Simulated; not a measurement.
MgSi$_{16}$ (charge +2): geometry relaxation (part 2 of 2)

MgSi$_{16}$ (defect cell, 17 atoms in the cell, total charge +2); DFT PBE, scalar-relativistic, plane waves, PAW, no spin polarisation; cutoff 420 eV, 2×2×2 k-mesh, Gaussian smearing of 0.01 eV. The structure derives from a Materials Project entry. It belongs to a series of runs on one base structure; here: Mg interstitial, charge +2, atoms relaxed at the host's cell.

Geometry of the input (Å; fractional positions):
```
0.0000  5.4701  -5.4701
5.4701  5.4701  0.0000
5.4701  0.0000  -5.4701
Si 0.1229  0.1307  0.1362
Si 0.1273  0.6087  0.1325
Si 0.6133  0.1247  0.1325
Si 0.6263  0.6230  0.1235
Si 0.1363  0.1223  0.6118
Si 0.1218  0.6229  0.6279
Si 0.6265  0.1185  0.6278
Si 0.6263  0.6231  0.6279
Si 0.2546  0.7349  0.2577
Si 0.2504  0.2468  0.2515
Si 0.7494  0.7427  0.2556
Si 0.7487  0.2522  0.2514
Si 0.2483  0.7448  0.7489
Si 0.2555  0.2426  0.7522
Si 0.7501  0.7469  0.7518
Si 0.7462  0.2533  0.7457
Mg 0.0009  -0.0038  0.0003
```

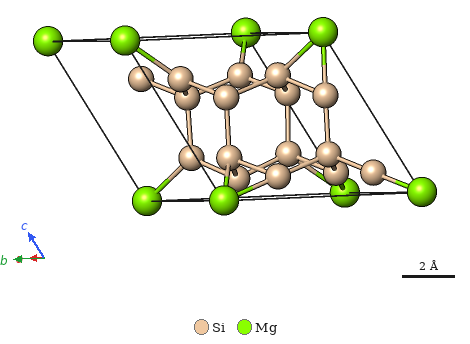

*The geometry at step 3 of the log (ball-and-stick view of the cell of the calculation, seen at an oblique angle).*

Output, continued:
```
  k-point 0: bands = ["-69.5326", "-36.2956", "-36.2952", "-36.2949", "-5.3805", "-3.1699", "-3.0122", "-3.0117", "-3.0108", "-1.6170", "-1.2640", "-1.2637", "-1.2636", "-1.1256", "-1.1256", "-0.5195", "-0.2987", "-0.2981", "-0.2968", "3.3996", "3.4001", "3.4011", "3.8806", "3.8812", "3.8813", "5.1805", "5.1807", "5.1821", "5.3029", "5.3029", "5.4966", "5.4982", "5.4983", "6.5372", "6.5385", "6.5395", "6.6153", "7.1416", "7.1441", "7.1460", "7.2986", "7.2987", "7.9826", "7.9834", "7.9842", "8.0281", "8.7635", "8.7654", "8.7664", "9.6502", "9.6881", "9.6889", "9.6898"]
  k-point 1: bands = ["-69.5326", "-36.2956", "-36.2952", "-36.2949", "-4.7284", "-4.4394", "-2.9432", "-2.7536", "-2.7518", "-2.5514", "-2.4655", "-2.4647", "-0.1946", "0.1358", "0.1370", "0.2378", "0.3398", "0.3408", "2.2118", "2.5892", "2.8048", "2.9312", "2.9329", "3.1669", "3.1683", "3.2452", "4.0221", "4.0238", "4.4329", "4.4332", "4.4804", "4.5528", "5.6800", "5.6834", "5.8734", "5.8739", "7.4551", "7.8295", "7.8490", "7.8512", "8.2192", "8.2196", "8.4621", "8.5968", "9.6082", "9.6104", "10.1579", "10.1593", "10.3920", "10.7838", "10.8200", "10.8213", "11.0091"]
  k-point 2: bands = ["-69.5326", "-36.2956", "-36.2952", "-36.2949", "-4.7285", "-4.4395", "-2.9431", "-2.7532", "-2.7517", "-2.5510", "-2.4653", "-2.4648", "-0.1960", "0.1358", "0.1363", "0.2381", "0.3390", "0.3394", "2.2130", "2.5900", "2.8060", "2.9324", "2.9336", "3.1682", "3.1692", "3.2466", "4.0217", "4.0225", "4.4327", "4.4332", "4.4801", "4.5514", "5.6801", "5.6818", "5.8725", "5.8738", "7.4529", "7.8305", "7.8499", "7.8517", "8.2171", "8.2183", "8.4616", "8.5966", "9.6088", "9.6097", "10.1577", "10.1584", "10.3935", "10.7834", "10.8203", "10.8210", "11.0104"]
  k-point 7: bands = ["-69.5326", "-36.2956", "-36.2952", "-36.2949", "-4.7286", "-4.4392", "-2.9434", "-2.7537", "-2.7518", "-2.5510", "-2.4654", "-2.4647", "-0.1942", "0.1358", "0.1369", "0.2368", "0.3396", "0.3408", "2.2110", "2.5897", "2.8045", "2.9318", "2.9333", "3.1668", "3.1682", "3.2460", "4.0224", "4.0238", "4.4330", "4.4335", "4.4800", "4.5533", "5.6797", "5.6829", "5.8730", "5.8746", "7.4560", "7.8266", "7.8475", "7.8499", "8.2197", "8.2206", "8.4609", "8.5972", "9.6080", "9.6101", "10.1577", "10.1597", "10.3903", "10.7854", "10.8219", "10.8231", "11.0087"]
--- Relaxed structure (4 steps of the walk, 4 accepted, 0 SCFs on fresh bases) ---
  F+E_penalty+E_count = -12107.45275455 eV   max|allowed force component| = 7.469e-3 eV/Å
  atoms:
    - { symbol: Si, position: [0.129288297084661, 0.12548883589605253, 0.13131992974290946] }
    - { symbol: Si, position: [0.1296463030933192, 0.6078728031773508, 0.1316454910846851] }
    - { symbol: Si, position: [0.6127986408400004, 0.1253605984936858, 0.1313278806365167] }
    - { symbol: Si, position: [0.6268518974167657, 0.622980876523762, 0.12208846353627034] }
    - { symbol: Si, position: [0.1294865855397502, 0.12567651004481956, 0.6140380109298714] }
    - { symbol: Si, position: [0.12059811117120545, 0.6228573583613727, 0.6286183920755423] }
    - { symbol: Si, position: [0.6267203016475295, 0.11643204587988831, 0.6288095036206779] }
    - { symbol: Si, position: [0.6266472495339855, 0.6228315487090159, 0.628720975801676] }
    - { symbol: Si, position: [0.2549350023628484, 0.7413921338881508, 0.25675004236389654] }
    - { symbol: Si, position: [0.2506632591866484, 0.24568361546803796, 0.25188319785309926] }
    - { symbol: Si, position: [0.7457694458760733, 0.7411959252228695, 0.25685139371124793] }
    - { symbol: Si, position: [0.7454385341745693, 0.2510666497774354, 0.2569384565269243] }
    - { symbol: Si, position: [0.2547241903664703, 0.7416026883939119, 0.7476612831253449] }
    - { symbol: Si, position: [0.2548030686860566, 0.25091506710047773, 0.7473577598293965] }
    - { symbol: Si, position: [0.750335977450823, 0.7461851980753265, 0.7519162508572644] }
    - { symbol: Si, position: [0.7456667633323816, 0.25092694892458745, 0.7472770504607101] }
    - { symbol: Mg, position: [0.000473312836912808, -0.00420549973674325, 0.0020212857439667418] }
```

Trajectory as extended XYZ (Å, eV, eV/Å), 4 frames, from step=1 to step=4:
```
17
Lattice="0.0000 5.4701 -5.4701 5.4701 5.4701 0.0000 5.4701 0.0000 -5.4701" Properties=species:S:1:pos:R:3:forces:R:3 step=1 energy=-12107.34720
Si    1.4605    1.3873   -1.4174   -0.8360  -0.2765  -0.0951
Si    4.0543    4.0258   -1.4211   -0.1576   0.0463  -0.0421
Si    1.4069    4.0367   -4.0795   -0.1219   0.1990   0.1647
Si    4.0833    6.8337   -4.1010    0.0419   0.2259   0.0695
Si    4.0158    1.4151   -4.0924    0.4203  -0.2438   0.2584
Si    6.8416    4.0735   -4.1010   -0.2039  -0.4120  -0.0921
Si    4.0827    4.0752   -6.8612   -0.1518   0.1293  -0.0206
Si    6.8429    6.8344   -6.8606    0.3129  -0.0051   0.1354
Si    5.4295    5.4130   -2.8024    0.3849   0.3628   0.1300
Si    2.7258    2.7199   -2.7452   -0.0240   0.1779  -0.1353
Si    5.4607    8.1617   -5.4974    0.0128  -0.4622   0.1491
Si    2.7544    5.4748   -5.4703    0.5229  -0.4116  -0.0580
Si    8.1709    5.4326   -5.4551   -0.4405   0.1647  -0.4207
Si    5.4417    2.7247   -5.5125    0.3889   0.4843   0.1840
Si    8.1981    8.1889   -8.2159   -0.0487  -0.0332  -0.0054
Si    5.4646    5.4670   -8.1608   -0.2052  -0.0715  -0.1767
Mg   -0.0191   -0.0159   -0.0068    0.1048   0.1259  -0.0450
17
Lattice="0.0000 5.4701 -5.4701 5.4701 5.4701 0.0000 5.4701 0.0000 -5.4701" Properties=species:S:1:pos:R:3:forces:R:3 step=2 energy=-12107.44539
Si    1.4236    1.3796   -1.4110   -0.1310   0.0336  -0.1400
Si    4.0493    4.0273   -1.4249   -0.1371  -0.0666  -0.0427
Si    1.3968    4.0471   -4.0759    0.0595  -0.0656   0.0702
Si    4.0890    6.8356   -4.0871   -0.0230   0.0173  -0.0408
Si    4.0338    1.4074   -4.0829    0.0079   0.0178   0.1530
Si    6.8428    4.0670   -4.0967   -0.0418  -0.1194  -0.0577
Si    4.0824    4.0711   -6.8729   -0.1022  -0.0228   0.0032
Si    6.8488    6.8335   -6.8742    0.0375  -0.0210   0.0658
Si    5.4568    5.4320   -2.7908    0.0833   0.1367   0.0628
Si    2.7113    2.7164   -2.7481    0.0084   0.0602  -0.0292
Si    5.4623    8.1318   -5.4926    0.0042  -0.0180   0.0717
Si    2.7866    5.4552   -5.4764    0.0993  -0.0781   0.0520
Si    8.1431    5.4457   -5.4771    0.0104   0.0332  -0.1153
Si    5.4583    2.7629   -5.4944    0.0987   0.0498   0.0804
Si    8.1969    8.1866   -8.2191    0.0408   0.0279  -0.0014
Si    5.4535    5.4628   -8.1683   -0.0210   0.0306  -0.0970
Mg   -0.0211   -0.0139   -0.0082    0.0058  -0.0156  -0.0352
17
Lattice="0.0000 5.4701 -5.4701 5.4701 5.4701 0.0000 5.4701 0.0000 -5.4701" Properties=species:S:1:pos:R:3:forces:R:3 step=3 energy=-12107.45210
Si    1.4052    1.3905   -1.4142    0.0060   0.0217   0.0062
Si    4.0392    4.0270   -1.4386    0.0107   0.0326   0.0257
Si    1.4049    4.0396   -4.0752    0.0104   0.0163   0.0025
Si    4.0786    6.8416   -4.0960    0.0121  -0.0011   0.0067
Si    4.0510    1.3946   -4.0620    0.0012   0.0132  -0.0050
Si    6.8441    4.0747   -4.0976    0.0157   0.0018   0.0060
Si    4.0787    4.0631   -6.8703    0.0013   0.0063   0.0080
Si    6.8497    6.8362   -6.8668    0.0048  -0.0056   0.0137
Si    5.4581    5.4534   -2.7938   -0.0198  -0.0281  -0.0222
Si    2.7111    2.7070   -2.7529    0.0014  -0.0006   0.0020
Si    5.4592    8.1364   -5.4895   -0.0216  -0.0117  -0.0139
Si    2.7876    5.4496   -5.4803   -0.0236  -0.0027  -0.0058
Si    8.1512    5.4513   -5.4837   -0.0093  -0.0257  -0.0216
Si    5.4590    2.7700   -5.4761    0.0070  -0.0230  -0.0068
Si    8.1932    8.1894   -8.2200   -0.0054   0.0009  -0.0100
Si    5.4652    5.4504   -8.1649   -0.0070   0.0002  -0.0049
Mg   -0.0215   -0.0264   -0.0186    0.0160   0.0053   0.0195
17
Lattice="0.0000 5.4701 -5.4701 5.4701 5.4701 0.0000 5.4701 0.0000 -5.4701" Properties=species:S:1:pos:R:3:forces:R:3 step=4 energy=-12107.45276
Si    1.4048    1.3937   -1.4256    0.0018  -0.0006  -0.0031
Si    4.0452    4.0343   -1.4293   -0.0002  -0.0030  -0.0025
Si    1.4041    4.0378   -4.0704    0.0014  -0.0024  -0.0004
Si    4.0756    6.8367   -4.0968   -0.0007  -0.0010  -0.0007
Si    4.0463    1.3958   -4.0671    0.0000  -0.0008  -0.0014
Si    6.8457    4.0668   -4.0983    0.0036  -0.0058   0.0006
Si    4.0765    4.0651   -6.8679   -0.0037  -0.0049  -0.0054
Si    6.8461    6.8348   -6.8670    0.0036   0.0019  -0.0040
Si    5.4599    5.4500   -2.7990   -0.0023   0.0010  -0.0019
Si    2.7217    2.7151   -2.7490    0.0008   0.0024   0.0008
Si    5.4594    8.1338   -5.4844    0.0003  -0.0007   0.0032
Si    2.7788    5.4510   -5.4831    0.0029   0.0000   0.0039
Si    8.1464    5.4500   -5.4831   -0.0063   0.0017   0.0011
Si    5.4606    2.7663   -5.4819   -0.0012   0.0075   0.0025
Si    8.1948    8.1861   -8.2175   -0.0003   0.0029   0.0017
Si    5.4603    5.4515   -8.1665    0.0003  -0.0010   0.0055
Mg   -0.0119   -0.0204   -0.0136    0.0001   0.0029   0.0001
```

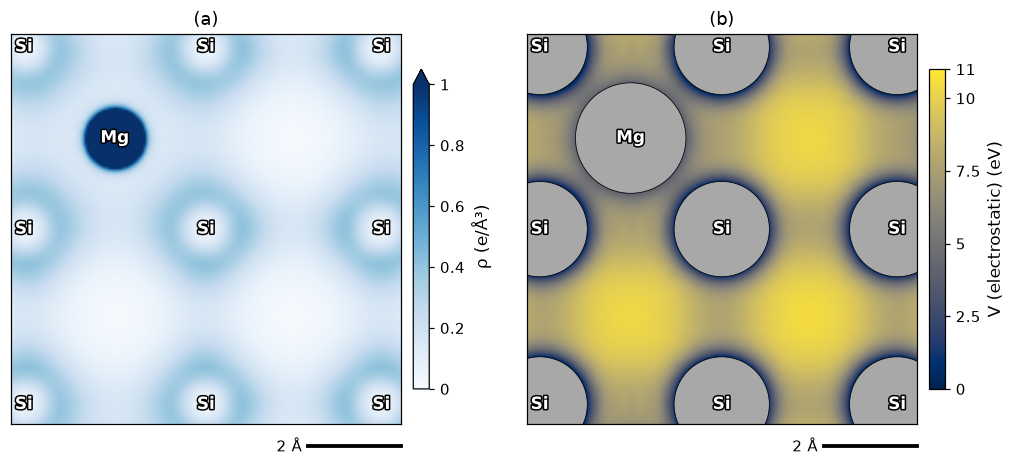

*(a) valence electron density; (b) electrostatic potential (local pseudopotential plus Hartree) felt by an electron on the (011) plane of the calculation cell. Grey discs, where drawn, cover atomic cores.*

Atoms in the plane: Si and Mg. Mg–Si (2.79 Å): ρ is about 0.22 e/Å³ halfway. Away from the nuclei the density in this plane falls to 0.02 e/Å³ at its lowest. Outside the cores the potential energy rises away from the atoms and is highest about 2.4 Å from the nearest atoms; outside the discs it spans about 10 eV, and its zero is arbitrary. In a PAW calculation such maps are meaningful between the atoms, not at the nuclei.

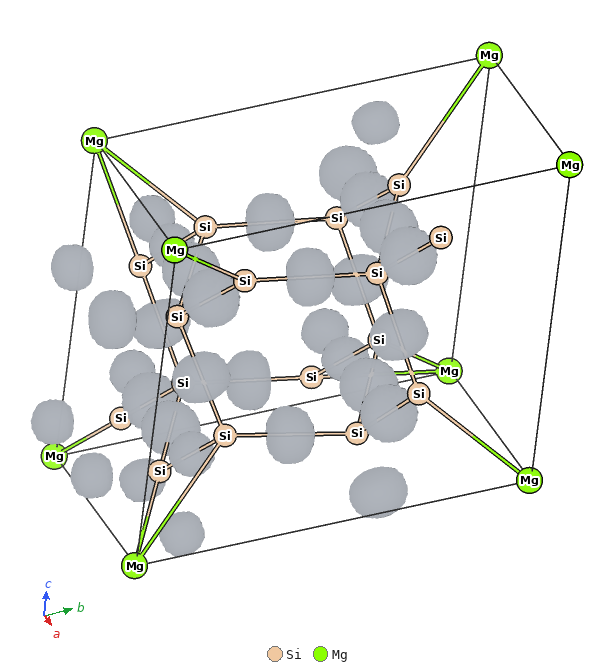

*Isosurface of the electron localisation function at 0.9 (grey), seen slightly off an axis. Core shells and regions of very low density are left out. Sticks mark near contacts. The outline is the calculation cell.*

Along the contacts the grid gives the following. Si–Si (2.29 Å): the ELF peaks at about 0.95 between the atoms, which marks localised, shared-pair bonding. Mg–Si (2.45 Å): the ELF is about 0.50 at the midpoint.

Summary:

| quantity | value |
| --- | --- |
| outcome | converged |
| electrons treated | 72 |
| free energy | −12107.4528 eV |
| Fermi energy | 6.578 eV |
| gap on the k-point mesh | 0.08 eV |
| final volume | 327.35 Å³ |
| largest force (length of the vector) at the end | 0.008 eV/Å |
| wall time | 19 s (CPU time 49 s) |
| peak memory | 0.86 GiB |

Notes:

The k-point mesh may be coarse for a cell of this size, so the results may not be converged.

Hardware: 4 threads of Intel Xeon at 2.1 GHz (Emerald Rapids). The machine was shared with other jobs. The program was a development build.
